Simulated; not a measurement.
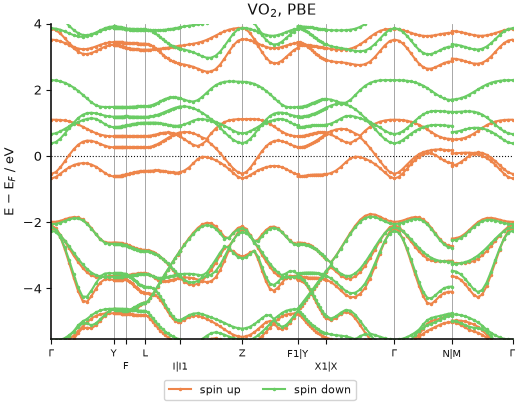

Band structure of VO₂, space group C2/m (No. 12), 3 atoms in the primitive cell (a = 2.94 Å, b = 2.94 Å, c = 5.05 Å, α = 105.22°, β = 105.22°, γ = 62.81°). Computed with an electronic-structure code: PBE, built-in PAW, collinear spin, ferromagnetic start, no spin-orbit coupling, 10×10×6 k mesh, 420 eV cutoff, Fermi-Dirac smearing of 0.05 eV. Energies are counted from the Fermi level.

A half-metal: spin-up bands cross the Fermi level, while the spin-down bands leave a gap of 2.21 eV along the path around it. The cell's moment is 1.0 μB, a whole number as a half-metal requires. At Z the nearest levels lie 0.53 eV below and 0.39 eV above the Fermi level.

The run ends ferromagnetic, with 1.00 μB a cell. Semilocal functionals often make such compounds metallic where correlation or magnetic order opens a gap, which also shifts bond lengths. The magnetic state is the one that this start led to; another may lie lower. The cell is at −7 GPa in this functional. The cell comes from a database of computed structures, and whether it is the stable form of this composition wasn't checked. Bands are joined in order of energy, so crossings between the computed points show as kinks or gaps. In reduced coordinates of the cell that was run, Y is (−0.5, −0.5, 0), F is (−0.532, −0.532, 0.211), L is (−0.5, −0.5, 0.5), I is (−0.679, −0.321, 0.5), I1 is (−0.321, 0.321, 0.5), Z is (0, 0, 0.5), F1 is (−0.468, −0.468, 0.789), X1 is (−0.647, −0.353, 0), X is (−0.353, 0.353, 0), N is (−0.5, 0, 0) and M is (−0.5, 0, 0.5).

Time and hardware: the PBE band structure behind this (3 atoms in its input) took 13 s on 2 threads of Arm Neoverse V1, with a peak memory of 0.46 GiB. Launch command: `dft run input.yaml --threads 2 --pin off --max-ram 5632MiB --backend cpu --events-out ev --progress --plain --runs-dir out`. The host was shared, so the time is rough. The program was a development build.
